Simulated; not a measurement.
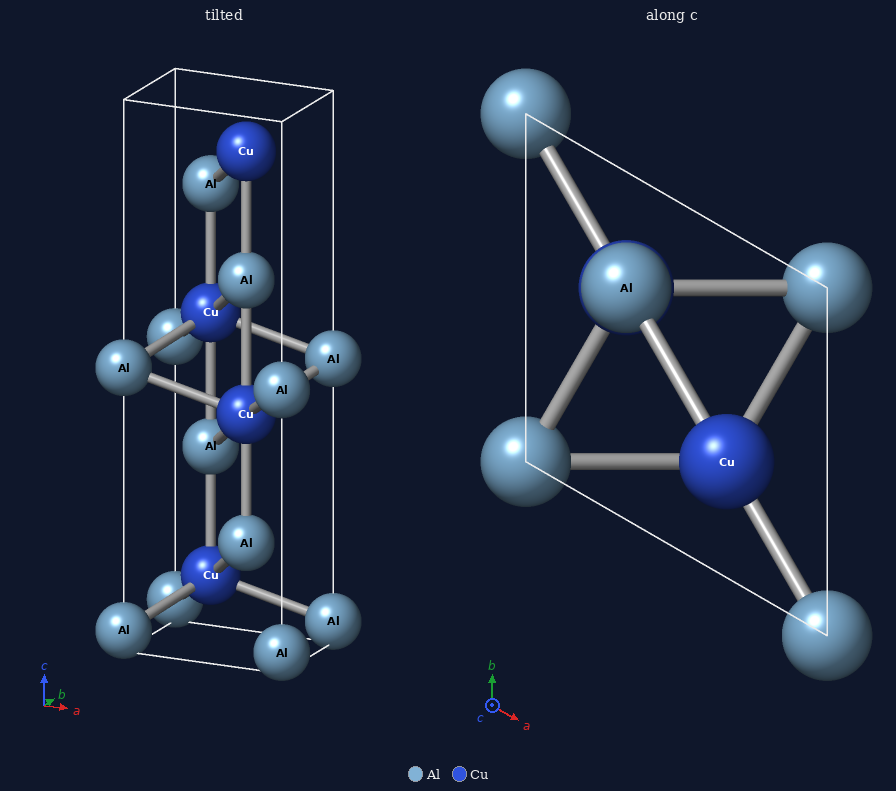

This ball-and-stick model is shown slightly off an axis and along the c axis. The outline marks the conventional unit cell.

Al₃Cu₂, space group P3m1 (No. 156), a = 4.10 Å, b = 4.10 Å, c = 10.48 Å, α = 90.00°, β = 90.00°, γ = 120.00°.

Method used: DFT r2SCAN, scalar-relativistic, plane waves, PAW. It ran with an energy cutoff of 500 eV, k-points about 0.14 Å⁻¹ apart, Gaussian smearing of 0.15 eV, no spin polarisation.

Does it come out as a metal, or with a gap?

No gap: in this calculation bands cross the Fermi level.

What is the computed pressure?

The computed pressure is -3.2 GPa (stretched: it would shrink). The stress isn't hydrostatic: its largest component is 6.0 GPa in size.

The cell started as a structure listed in the Materials Project. The crystal was then opened or pressed together across a cut. An electronic-structure calculation with the program was run on it.

At this level of theory the cell isn't at rest (forces up to 1.1 eV/Å), so its distances can differ from those at equilibrium, the more so the softer the solid.

Time and hardware: the r2SCAN single point behind this (10 atoms in its input) took 3 min of wall time on 2 threads of Intel Xeon at 2.5 GHz (Skylake/Cascade Lake), with a peak memory of 1.1 GiB. The host was shared with other jobs. The program was a development build.
